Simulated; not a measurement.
**Geometry relaxation of Ge₅H₃ (part 2 of 3)**

The same run, continued: Ge₅H₃ (slab, 8 atoms in the cell); DFT r2SCAN, scalar-relativistic, plane waves, PAW, spin-polarised; cutoff 500 eV, 7×7×1 k-mesh, Gaussian smearing of 0.05 eV, collinear spins. The structure derives from an entry of the Crystallography Open Database. The input holds or restrains some coordinates.

Geometry of the input (Å; fractional positions):
```
4.0128  0.0000  0.0000
0.0000  4.0128  0.0000
0.0000  0.0000  25.5873
H  0.5000  0.8215  0.3322
H  0.5000  0.1785  0.3322
Ge 0.5000  0.5000  0.3679
Ge 0.0000  0.5000  0.4233
Ge 0.0000  0.0000  0.4783
Ge 0.5000  0.0000  0.5337
Ge 0.5000  0.5000  0.5903
H  0.0000  0.5000  0.5528
```

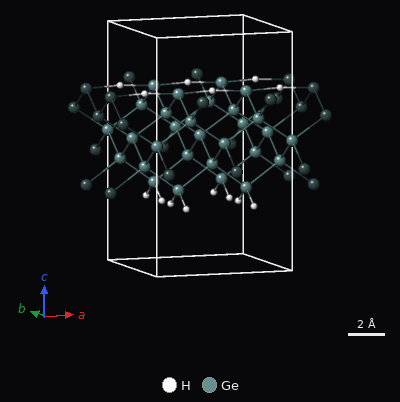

The geometry at step 5 of the log (ball-and-stick view of the 2 × 2 repeat of the cell, with the vacuum cut short, seen slightly off an axis; neighbours outside the cell are drawn fainter).

## The program's output, continued
```
relax step   1: F+E_penalty+E_count = -21559.12339614 eV  Δ(F+E_penalty+E_count) = +0.000e0 eV  max|allowed force component| = 8.885e-1 eV/Å  Δτ_max = 0.0000 Å  (29 SCF iters, dr2 threshold 2.25e-5 eV, accepted)
Initial density: handed on by an earlier stage of this run
Starting moments: Σ|m| = 1 μB on 1 of 8 sites; this step starts from the density that it was given
Initial wavefunctions: those handed on with the density
iter 1 solved again at ethr=6.42e-5 eV; its pass at ethr=3.10e-3 eV (dr2=4.69e-2 eV) is discarded
SCF iter   1: F=—  HF=-21559.122212 eV  |F-HF|=—  |Δ(HF+E_count)|=         —  Δρ=4.28e-3 (↑2.91e-3 ↓4.28e-3)  dr2=4.67e-2  dr2_τ=6.87e-3  dr2_m=4.37e-2  M=0.291 μB ∫|m|=0.379 μB  β_m=1.20  ethr=6.42e-5  p=-0.031 e·Å  D=-1.37e-2 V/Å  ΔV_dip=0.35 eV  dr2_dipole=3.19e-3  V_vac-E_F(+/−)=5.28/4.93 eV  ⟨swp⟩=1.8  Hψ=4736  notcnv=0  defer=112
efield: sawtooth ramp at fractional position 0.9113 (handed on by an earlier solve), width 0.1000; the density the first Hamiltonian is built on has a dipole p = -0.031 e·Å; the dipole correction subtracts the counter field D = -1.37e-2 V/Å, which shifts the + side's vacuum level by +0.35 eV against the − side's; the planar-averaged density in the ramp window peaks in size at 6.5e-7 e/Å³
preconditioner: auto → LDOS  [metal: Δε(μ)=0.007 eV  Ē_g=22.568 eV  σ=0.050 eV  W_gap=0.08  n_scr=60 (ndim 8)  ℏωp=15.6 eV  f_vac=0.651  D(μ)=3.31/eV (n_scr^D=8)]
spin=Collinear: LDOS preconditioning applied to the charge; magnetization (m = ρ↑ − ρ↓) channel mixes plain (no charge-response kernel on spin).
SCF iter   2: F=—  HF=-21559.318904 eV  |F-HF|=—  |Δ(HF+E_count)|=   1.97e-1  Δρ=1.37e-3 (↑9.47e-4 ↓1.37e-3)  dr2=3.72e-2  dr2_τ=4.42e-5  dr2_m=7.18e-4  M=0.254 μB ∫|m|=0.273 μB  β_m=1.20  ethr=6.40e-5  p=-0.031 e·Å  D=-1.37e-2 V/Å  ΔV_dip=0.35 eV  dr2_dipole=3.53e-3  V_vac-E_F(+/−)=5.30/4.95 eV  ⟨swp⟩=3.6  Hψ=2132  notcnv=0  defer=112  κ⁻¹=1.0e0(r=1)
SCF iter   3: F=—  HF=-21559.323298 eV  |F-HF|=—  |Δ(HF+E_count)|=   4.39e-3  Δρ=1.00e-3 (↑8.78e-4 ↓1.00e-3)  dr2=3.00e-2  dr2_τ=2.81e-5  dr2_m=1.36e-4  M=0.205 μB ∫|m|=0.215 μB  β_m=1.20  ethr=5.10e-5  p=-0.031 e·Å  D=-1.38e-2 V/Å  ΔV_dip=0.35 eV  dr2_dipole=2.79e-3  V_vac-E_F(+/−)=5.30/4.95 eV  ⟨swp⟩=2.0  Hψ=1807  notcnv=0  defer=120  κ⁻¹=2.4e-2(r=2)
SCF iter   4: F=—  HF=-21559.321880 eV  |F-HF|=—  |Δ(HF+E_count)|=   1.42e-3  Δρ=5.61e-4 (↑5.61e-4 ↓4.61e-4)  dr2=8.86e-3  dr2_τ=1.78e-5  dr2_m=1.29e-4  M=0.068 μB ∫|m|=0.076 μB  β_m=0.37  ethr=4.11e-5  p=-0.032 e·Å  D=-1.39e-2 V/Å  ΔV_dip=0.36 eV  dr2_dipole=5.47e-4  V_vac-E_F(+/−)=5.29/4.93 eV  ⟨swp⟩=2.0  Hψ=1806  notcnv=0  defer=123  κ⁻¹=1.1e-2(r=3)
SCF iter   5: F=—  HF=-21559.318682 eV  |F-HF|=—  |Δ(HF+E_count)|=   3.20e-3  Δρ=4.96e-4 (↑4.29e-4 ↓4.96e-4)  dr2=2.06e-3  dr2_τ=3.12e-5  dr2_m=4.75e-4  M=0.028 μB ∫|m|=0.057 μB  β_m=0.30  ethr=1.21e-5  p=-0.031 e·Å  D=-1.38e-2 V/Å  ΔV_dip=0.35 eV  dr2_dipole=1.09e-4  V_vac-E_F(+/−)=5.26/4.91 eV  ⟨swp⟩=2.0  Hψ=1846  notcnv=0  defer=123  κ⁻¹=3.0e-3(r=4)
SCF iter   6: F=—  HF=-21559.318616 eV  |F-HF|=—  |Δ(HF+E_count)|=   6.55e-5  Δρ=4.30e-4 (↑4.20e-4 ↓4.30e-4)  dr2=8.82e-4  dr2_τ=1.81e-5  dr2_m=4.96e-4  M=0.018 μB ∫|m|=0.060 μB  β_m=0.33  ethr=2.83e-6  p=-0.031 e·Å  D=-1.37e-2 V/Å  ΔV_dip=0.35 eV  dr2_dipole=4.12e-5  V_vac-E_F(+/−)=5.25/4.90 eV  ⟨swp⟩=1.9  Hψ=1608  notcnv=0  defer=123  κ⁻¹=1.4e-3(r=5)
SCF iter   7: F=—  HF=-21559.321781 eV  |F-HF|=—  |Δ(HF+E_count)|=   3.16e-3  Δρ=1.53e-4 (↑1.23e-4 ↓1.53e-4)  dr2=1.16e-4  dr2_τ=8.69e-7  dr2_m=5.33e-5  M=0.032 μB ∫|m|=0.047 μB  β_m=1.20  ethr=1.21e-6  p=-0.031 e·Å  D=-1.38e-2 V/Å  ΔV_dip=0.35 eV  dr2_dipole=6.16e-8  V_vac-E_F(+/−)=5.24/4.88 eV  ⟨swp⟩=2.4  Hψ=1900  notcnv=0  defer=123  κ⁻¹=1.2e-4(r=6)
SCF iter   8: F=—  HF=-21559.322038 eV  |F-HF|=—  |Δ(HF+E_count)|=   2.57e-4  Δρ=1.11e-4 (↑9.06e-5 ↓1.11e-4)  dr2=7.21e-5  dr2_τ=4.02e-7  dr2_m=2.48e-5  M=0.036 μB ∫|m|=0.043 μB  β_m=0.79  ethr=1.59e-7  p=-0.031 e·Å  D=-1.38e-2 V/Å  ΔV_dip=0.35 eV  dr2_dipole=2.99e-7  V_vac-E_F(+/−)=5.23/4.88 eV  ⟨swp⟩=2.0  Hψ=1756  notcnv=0  defer=123  κ⁻¹=1.1e-4(r=7)
SCF iter   9: F=—  HF=-21559.322206 eV  |F-HF|=—  |Δ(HF+E_count)|=   1.68e-4  Δρ=7.18e-5 (↑7.18e-5 ↓6.46e-5)  dr2=3.16e-5  dr2_τ=2.52e-7  dr2_m=1.10e-5  M=0.047 μB ∫|m|=0.048 μB  β_m=1.20  ethr=6.76e-8  p=-0.031 e·Å  D=-1.37e-2 V/Å  ΔV_dip=0.35 eV  dr2_dipole=1.19e-7  V_vac-E_F(+/−)=5.23/4.88 eV  ⟨swp⟩=19.8  Hψ=14602  notcnv=0  κ⁻¹=2.5e-5(r=8)
SCF iter  10: F=—  HF=-21559.322305 eV  |F-HF|=—  |Δ(HF+E_count)|=   9.87e-5  Δρ=5.60e-5 (↑5.60e-5 ↓4.70e-5)  dr2=7.63e-6  dr2_τ=1.42e-7  dr2_m=8.67e-6  M=0.064 μB ∫|m|=0.065 μB  β_m=1.20  ethr=4.33e-8  p=-0.031 e·Å  D=-1.37e-2 V/Å  ΔV_dip=0.35 eV  dr2_dipole=6.35e-7  V_vac-E_F(+/−)=5.23/4.88 eV  ⟨swp⟩=16.2  Hψ=13354  notcnv=0  κ⁻¹=4.8e-5(r=8)
SCF iter  11: F=—  HF=-21559.322376 eV  |F-HF|=—  |Δ(HF+E_count)|=   7.05e-5  Δρ=4.69e-5 (↑4.69e-5 ↓3.95e-5)  dr2=4.20e-6  dr2_τ=7.80e-8  dr2_m=6.38e-6  M=0.079 μB ∫|m|=0.080 μB  β_m=1.20  ethr=1.04e-8  p=-0.031 e·Å  D=-1.37e-2 V/Å  ΔV_dip=0.35 eV  dr2_dipole=6.00e-7  V_vac-E_F(+/−)=5.23/4.88 eV  ⟨swp⟩=15.0  Hψ=13263  notcnv=0  κ⁻¹=2.9e-5(r=8)
SCF iter  12: F=—  HF=-21559.322417 eV  |F-HF|=—  |Δ(HF+E_count)|=   4.11e-5  Δρ=3.85e-5 (↑3.34e-5 ↓3.85e-5)  dr2=7.58e-6  dr2_τ=5.36e-8  dr2_m=4.29e-6  M=0.087 μB ∫|m|=0.089 μB  β_m=1.20  ethr=5.76e-9  p=-0.031 e·Å  D=-1.37e-2 V/Å  ΔV_dip=0.35 eV  dr2_dipole=1.16e-6  V_vac-E_F(+/−)=5.23/4.88 eV  ⟨swp⟩=14.2  Hψ=12740  notcnv=0  κ⁻¹=4.2e-5(r=8)
SCF iter  13: F=—  HF=-21559.322434 eV  |F-HF|=—  |Δ(HF+E_count)|=   1.76e-5  Δρ=3.96e-5 (↑3.96e-5 ↓2.68e-5)  dr2=4.76e-6  dr2_τ=5.32e-8  dr2_m=3.36e-6  M=0.089 μB ∫|m|=0.091 μB  β_m=1.20  ethr=5.76e-9  p=-0.031 e·Å  D=-1.37e-2 V/Å  ΔV_dip=0.35 eV  dr2_dipole=2.26e-7  V_vac-E_F(+/−)=5.23/4.88 eV  ⟨swp⟩=14.3  Hψ=12058  notcnv=0  κ⁻¹=2.0e-4(r=8)
SCF iter  14: F=—  HF=-21559.322464 eV  |F-HF|=—  |Δ(HF+E_count)|=   2.92e-5  Δρ=2.04e-5 (↑1.65e-5 ↓2.04e-5)  dr2=3.79e-6  dr2_τ=1.63e-8  dr2_m=8.23e-7  M=0.098 μB ∫|m|=0.101 μB  β_m=1.20  ethr=5.76e-9  p=-0.031 e·Å  D=-1.36e-2 V/Å  ΔV_dip=0.35 eV  dr2_dipole=5.06e-7  V_vac-E_F(+/−)=5.23/4.88 eV  ⟨swp⟩=14.2  Hψ=12744  notcnv=0  κ⁻¹=1.2e-4(r=8)
SCF iter  15: F=—  HF=-21559.322470 eV  |F-HF|=—  |Δ(HF+E_count)|=   6.15e-6  Δρ=1.05e-5 (↑1.05e-5 ↓8.64e-6)  dr2=8.66e-7  dr2_τ=4.48e-9  dr2_m=8.04e-8  M=0.102 μB ∫|m|=0.105 μB  β_m=1.20  ethr=5.19e-9  p=-0.031 e·Å  D=-1.36e-2 V/Å  ΔV_dip=0.35 eV  dr2_dipole=2.44e-8  V_vac-E_F(+/−)=5.23/4.88 eV  ⟨swp⟩=14.1  Hψ=12218  notcnv=0  κ⁻¹=7.2e-4(r=8)
SCF iter  16: F=—  HF=-21559.322472 eV  |F-HF|=—  |Δ(HF+E_count)|=   1.99e-6  Δρ=5.84e-6 (↑5.28e-6 ↓5.84e-6)  dr2=2.04e-7  dr2_τ=1.71e-9  dr2_m=5.72e-8  M=0.103 μB ∫|m|=0.107 μB  β_m=1.20  ethr=1.19e-9  p=-0.031 e·Å  D=-1.36e-2 V/Å  ΔV_dip=0.35 eV  dr2_dipole=5.17e-9  V_vac-E_F(+/−)=5.23/4.88 eV  ⟨swp⟩=13.9  Hψ=10755  notcnv=0  κ⁻¹=6.9e-4(r=8)
SCF iter  17: F=-21559.322472 eV  HF=-21559.322472 eV  |F-HF|=4.13e-9  |Δ(HF+E_count)|=   6.64e-7  Δρ=2.87e-6 (↑2.87e-6 ↓2.66e-6)  dr2=6.97e-8  dr2_τ=4.35e-10  dr2_m=9.57e-9  M=0.101 μB ∫|m|=0.105 μB  ethr=2.80e-10  p=-0.031 e·Å  D=-1.36e-2 V/Å  ΔV_dip=0.35 eV  dr2_dipole=3.00e-9  V_vac-E_F(+/−)=5.23/4.88 eV  ⟨swp⟩=12.9  Hψ=10031  notcnv=0
SCF 2 converged in 17 iterations: F = -21559.322472 eV  dr2 = 6.97e-8
[... from here on the iterations of each SCF are left out, up to the last one ...]
relax step   2: F+E_penalty+E_count = -21559.32247238 eV  Δ(F+E_penalty+E_count) = -1.991e-1 eV  max|allowed force component| = 8.061e-1 eV/Å  Δτ_max = 0.1950 Å  (17 SCF iters, dr2 threshold 4.93e-5 eV, accepted)
[... from here on the SCF iterations and repeated set-up lines of each step are left out, up to the last step ...]
SCF 3 converged in 10 iterations: F = -21559.552451 eV  dr2 = 7.58e-8
relax step   3: F+E_penalty+E_count = -21559.55245149 eV  Δ(F+E_penalty+E_count) = -2.300e-1 eV  max|allowed force component| = 8.418e-1 eV/Å  Δτ_max = 0.1951 Å  (10 SCF iters, dr2 threshold 4.06e-5 eV, accepted)
SCF 4 converged in 14 iterations: F = -21559.738144 eV  dr2 = 2.51e-7
relax step   4: F+E_penalty+E_count = -21559.73814377 eV  Δ(F+E_penalty+E_count) = -1.857e-1 eV  max|allowed force component| = 7.539e-1 eV/Å  Δτ_max = 0.1950 Å  (14 SCF iters, dr2 threshold 1.00e-4 eV, accepted)
SCF 5 converged in 10 iterations: F = -21559.874529 eV  dr2 = 4.75e-7
relax step   5: F+E_penalty+E_count = -21559.87452880 eV  Δ(F+E_penalty+E_count) = -1.364e-1 eV  max|allowed force component| = 5.607e-1 eV/Å  Δτ_max = 0.1967 Å  (10 SCF iters, dr2 threshold 1.00e-4 eV, accepted)
SCF 6 converged in 8 iterations: F = -21559.982188 eV  dr2 = 5.09e-7
relax step   6: F+E_penalty+E_count = -21559.98218776 eV  Δ(F+E_penalty+E_count) = -1.077e-1 eV  max|allowed force component| = 3.997e-1 eV/Å  Δτ_max = 0.1939 Å  (8 SCF iters, dr2 threshold 1.00e-4 eV, accepted)
SCF 7 converged in 10 iterations: F = -21560.050086 eV  dr2 = 9.97e-8
relax step   7: F+E_penalty+E_count = -21560.05008601 eV  Δ(F+E_penalty+E_count) = -6.790e-2 eV  max|allowed force component| = 2.535e-1 eV/Å  Δτ_max = 0.2000 Å  (10 SCF iters, dr2 threshold 8.12e-5 eV, accepted)
SCF 8 converged in 10 iterations: F = -21560.085472 eV  dr2 = 4.57e-8
relax step   8: F+E_penalty+E_count = -21560.08547249 eV  Δ(F+E_penalty+E_count) = -3.539e-2 eV  max|allowed force component| = 8.179e-2 eV/Å  Δτ_max = 0.2000 Å  (10 SCF iters, dr2 threshold 2.58e-5 eV, accepted)
efield: sawtooth ramp at fractional position 0.9113 (handed on by an earlier solve), width 0.1000; the density the first Hamiltonian is built on has a dipole p = -0.032 e·Å; the dipole correction subtracts the counter field D = -1.39e-2 V/Å, which shifts the + side's vacuum level by +0.36 eV against the − side's; the planar-averaged density in the ramp window peaks in size at 8.3e-7 e/Å³
preconditioner: auto → Resta (q_TF=auto, 2.045 Å⁻¹)  ε∞=1.5  [insulator: Δε(μ)=0.138 eV  Ē_g=22.613 eV  σ=0.050 eV  W_gap=0.86  n_scr=60 (ndim 8)  ℏωp=15.6 eV  f_vac=0.644  D(μ)=0.98/eV (n_scr^D=4)  ε∞_Penn≈1.5  vacuum switching on, ρ_ref=3.7e-2 e/Å³]
spin=Collinear: Resta preconditioning applied to the charge; magnetization (m = ρ↑ − ρ↓) channel mixes plain (no charge-response kernel on spin).
the starting moments were not kept: the SCF closed with an absolute magnetisation of 1.4e-5 μB, where they sum to 1 μB in size (1 site). That is at most 0.1 of that sum. Measured as dr2_m measures the in/out step, that magnetisation stands 1.8e-11 eV from none, at or under the dr2_threshold of 1.0e-7 eV: it is no larger than a step whose dr2_m would equal this threshold.
SCF 9 converged in 10 iterations: F = -21560.086428 eV  dr2 = 2.91e-10
relax step   9: F+E_penalty+E_count = -21560.08642755 eV  Δ(F+E_penalty+E_count) = -9.551e-4 eV  max|allowed force component| = 1.517e-2 eV/Å  Δτ_max = 0.0386 Å  (10 SCF iters, accepted)
iter 1 solved again at ethr=1.00e-12 eV; its pass at ethr=3.10e-3 eV (dr2=2.91e-10 eV) is discarded
SCF iter   1: F=—  HF=-21560.086428 eV  |F-HF|=—  |Δ(HF+E_count)|=         —  Δρ=1.88e-7 (↑1.88e-7 ↓1.62e-7)  dr2=2.91e-10  dr2_τ=1.42e-12  dr2_m=1.26e-11  M=0.000 μB ∫|m|=0.000 μB  β_m=1.20  ethr=1.00e-12  p=-0.033 e·Å  D=-1.47e-2 V/Å  ΔV_dip=0.38 eV  dr2_dipole=5.91e-14  V_vac-E_F(+/−)=5.03/4.65 eV  ⟨swp⟩=2.2  Hψ=4358  notcnv=0
efield: sawtooth ramp at fractional position 0.9113 (kept from the solve that this one continues, or follows in the run), width 0.1000; the density the first Hamiltonian is built on has a dipole p = -0.033 e·Å; the dipole correction subtracts the counter field D = -1.47e-2 V/Å, which shifts the + side's vacuum level by +0.38 eV against the − side's; the planar-averaged density in the ramp window peaks in size at 8.8e-7 e/Å³
preconditioner: auto → Resta (q_TF=auto, 2.045 Å⁻¹)  ε∞=1.5  [insulator: Δε(μ)=0.140 eV  Ē_g=22.609 eV  σ=0.050 eV  W_gap=0.87  n_scr=60 (ndim 8)  ℏωp=15.6 eV  f_vac=0.644  D(μ)=0.98/eV (n_scr^D=4)  ε∞_Penn≈1.5  vacuum switching on, ρ_ref=3.7e-2 e/Å³]
spin=Collinear: Resta preconditioning applied to the charge; magnetization (m = ρ↑ − ρ↓) channel mixes plain (no charge-response kernel on spin).
SCF iter   2: F=-21560.086428 eV  HF=-21560.086428 eV  |F-HF|=3.60e-10  |Δ(HF+E_count)|=  5.35e-10  Δρ=1.24e-7 (↑1.24e-7 ↓1.14e-7)  dr2=1.42e-10  dr2_τ=6.50e-13  dr2_m=2.01e-12  M=0.000 μB ∫|m|=0.000 μB  ethr=1.00e-12  p=-0.033 e·Å  D=-1.47e-2 V/Å  ΔV_dip=0.38 eV  dr2_dipole=1.99e-12  V_vac-E_F(+/−)=5.03/4.65 eV  ⟨swp⟩=7.0  Hψ=6331  notcnv=0
the starting moments were not kept: the SCF closed with an absolute magnetisation of 9.1e-6 μB, where they sum to 1 μB in size (1 site). That is at most 0.1 of that sum. Measured as dr2_m measures the in/out step, that magnetisation stands 6.6e-12 eV from none, at or under the dr2_threshold of 1.0e-7 eV: it is no larger than a step whose dr2_m would equal this threshold.
SCF 10 converged in 2 iterations: F = -21560.086428 eV  dr2 = 1.42e-10
```

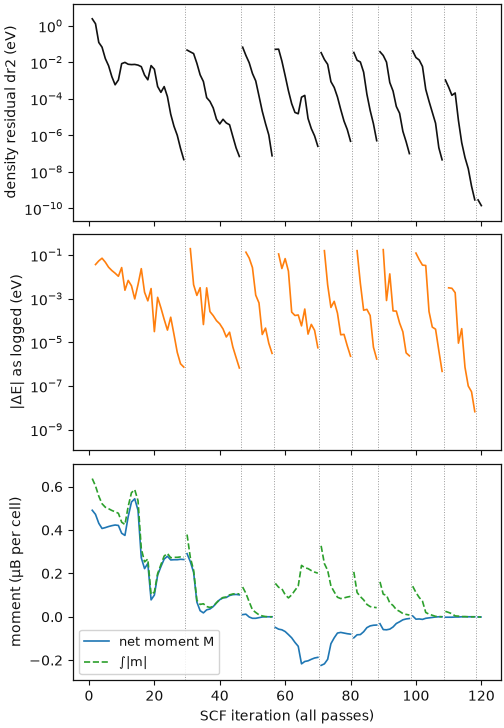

Convergence of the self-consistent field: density residual dr2, size of the energy change and magnetic moment against the SCF iteration. Dotted lines part the SCF passes that the log prints in full. The net moment goes from 0.5 to 0.0 μB per cell, and ∫|m| falls to zero.

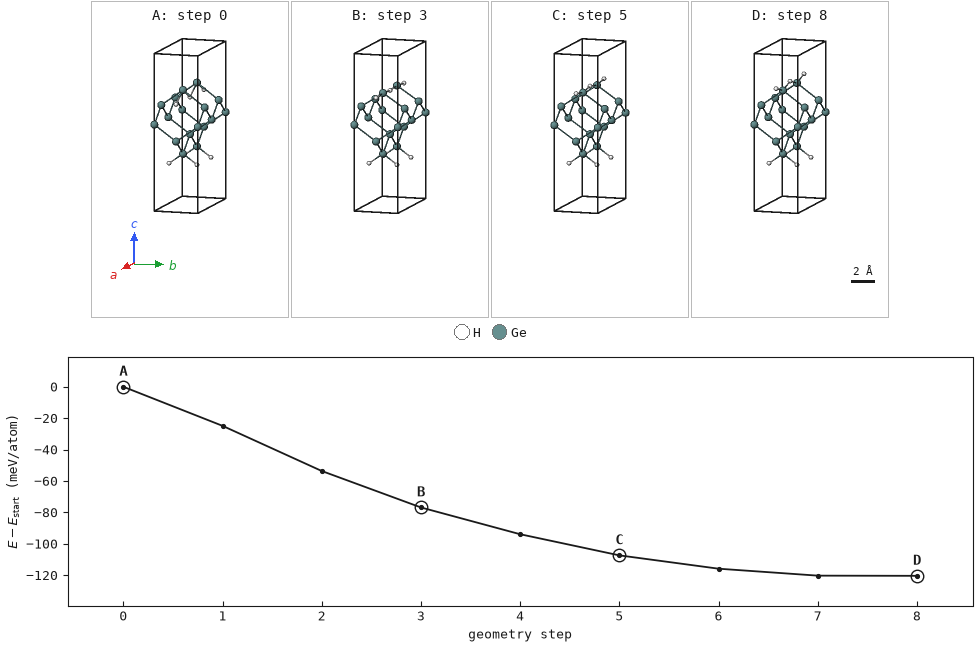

Frames of the restrained relaxation (ball-and-stick view of the 2 × 1 repeat of the cell, with the vacuum cut short, seen slightly off an axis) above the curves, on which the letters mark them (the first geometry is step 0 here and step 1 in the log).

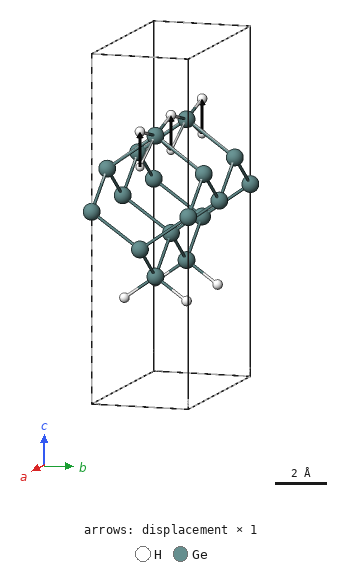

Start (faint) and end (solid) with the displacements as black arrows, at true length (ball-and-stick view of the 2 × 1 repeat of the cell, with the vacuum cut short, seen slightly off an axis). The energy falls by 120 meV per atom in 8 geometry steps. The largest force component left free by the constraints goes from 0.89 to 0.015 eV/Å. H8 moves most: 1.41 Å. By element the largest moves are H 1.41 Å, Ge 0.04 Å. The lattice vectors keep their values. Distances before and after: Ge7–H8 2.224 → 2.066 Å, Ge6–Ge7 2.474 → 2.462 Å, Ge5–Ge6 2.458 → 2.447 Å. Among the angles that change: H8–Ge7–H8 128.9° → 152.4°, Ge7–H8–Ge7 128.9° → 152.4°, Ge6–Ge7–H8 75.4° → 98.0°. (Atoms are counted from 1 in the order of the input.)

The r2SCAN relaxation behind this (8 atoms in its input) took 9.6 min on 2 threads of Intel Xeon Platinum 8488C (Sapphire Rapids), with a peak memory of 1.7 GiB. Command: `dft run input.yaml --threads 2 --pin off --max-ram 5120MiB --backend cpu --events-out ev --progress --plain --runs-dir out`. The host was shared, and the program was a development build.
